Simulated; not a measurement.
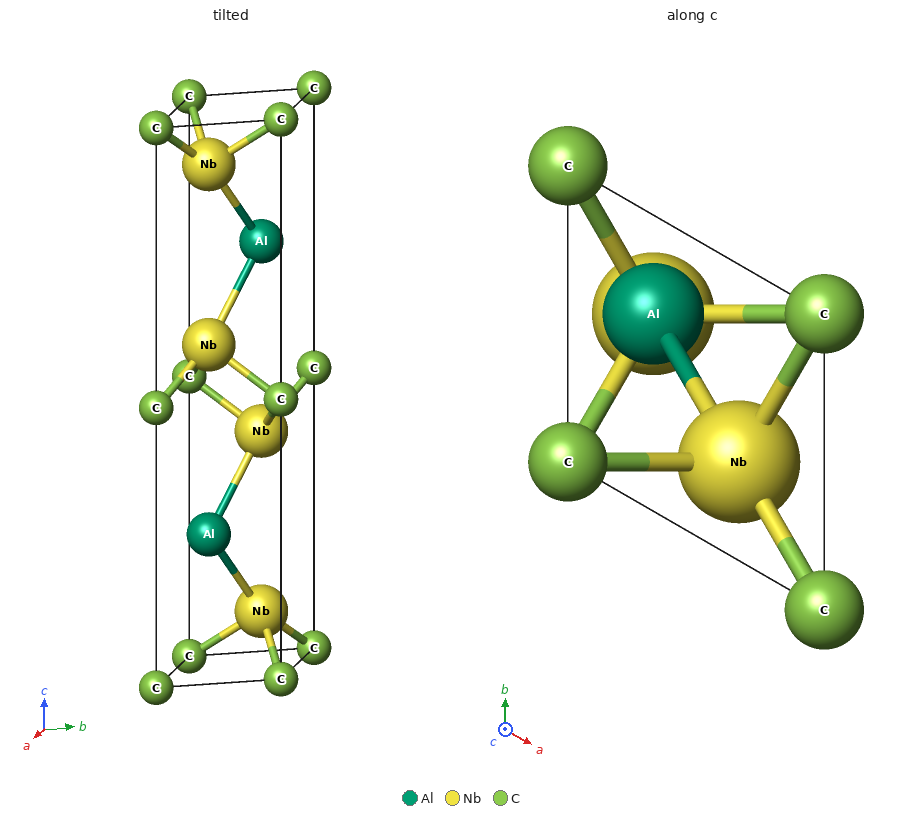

The figure gives a ball-and-stick picture of the atoms, viewed slightly off an axis and along the c axis. One conventional unit cell is outlined, and atoms on its boundary appear in each equivalent place.

Nb2AlC, space group P6_3/mmc (No. 194), a = 3.117 Å, b = 3.117 Å, c = 13.944 Å, α = 90.00°, β = 90.00°, γ = 120.00°. Its origin is a structure listed in the Materials Project. Earlier steps of the study, as a rule a relaxation of our own, may have changed the cell and positions, so they can lie some per cent off the listed ones. The program was used for an electronic-structure calculation on it.

This one geometry was computed with an electronic-structure code (DFT, plane waves, PAW) at three levels of theory: LDA, r2SCAN and PBE.

> Which level gives the highest pressure at this volume, and what does that say about its equilibrium volume?

Highest: PBE (0.0 GPa), which points to the largest equilibrium volume. Lowest, with the smallest volume: LDA (-8.5 GPa). Levels within 0.5 GPa of each other can't be told apart.

> How does the band gap change with the level of theory?

All levels give a metal.

> Collect the results in a table.

| level | cutoff (eV) | k-mesh of the run's cell | gap (eV) | pressure (GPa) |
| --- | --- | --- | --- | --- |
| LDA | 420 | 12×12×4 | metal | -8.5 |
| r2SCAN | 500 | 12×12×4 | metal | -1.3 |
| PBE | 420 | 12×12×4 | metal | 0.0 |

Gaps are taken on the k-mesh, the band path or extra points of each run.

Wall-clock times with 8 atoms in the input: LDA single point, 63 s; PBE single point, 66 s; r2SCAN single point, 92 s. They ran on one thread of Intel Xeon 6975P-C (Granite Rapids). Launch command: `dft run input.yaml --threads 1 --pin off --max-ram 2560MiB --backend cpu --events-out ev --progress --plain --runs-dir out`. Each time covers all that its run computed. The hosts were shared, so the times are rough. The program was a development build.
